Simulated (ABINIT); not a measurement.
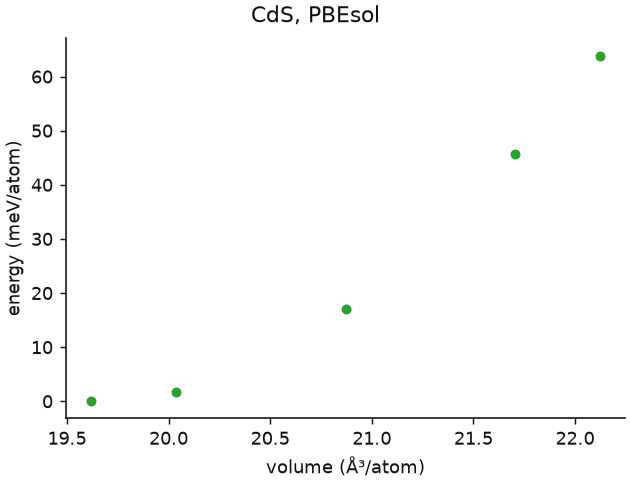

Plotted: energy against volume for CdS, space group Fm-3m (No. 225).

The given structure:
```xyz
2
Lattice="0.0000 2.7532 2.7532 2.7532 0.0000 2.7532 2.7532 2.7532 0.0000" Properties=species:S:1:pos:R:3 pbc="T T T"
Cd    0.0000    0.0000    0.0000
S     2.7532    2.7532    2.7532
```

Method: plane-wave DFT, no spin polarisation; energies at scaled volumes of the given cell, shape and fractions fixed, counted from the fit's minimum, third-order Birch-Murnaghan fit (ABINIT 10.8.3). Level: PBEsol.

k mesh 8×8×8; occupations Fermi–Dirac; smearing width 0.05 eV; potentials JTH PAW PBE v2.0; wave cutoff 598.7 eV; program settings ecut fine grid 1197.3 eV.

The points at volume 20.45 Å³/atom and 21.29 Å³/atom are left out of the plot. What values does the calculation give there?

```csv
volume (Å³/atom),energy (meV/atom)
20.45,7.56
21.29,29.88
```

Caveats: the fit and the printed pressures may not fully agree, or the minimum may lie near the end of the range; pressures at fixed basis lie under the slope of the energies.

Run time: the PBEsol equation of state behind this (2 atoms in its input) took 3.2 min on one thread of Arm Neoverse V2. The command was `abinit run.abi > log 2>&1`. The host was shared, so the time is rough.
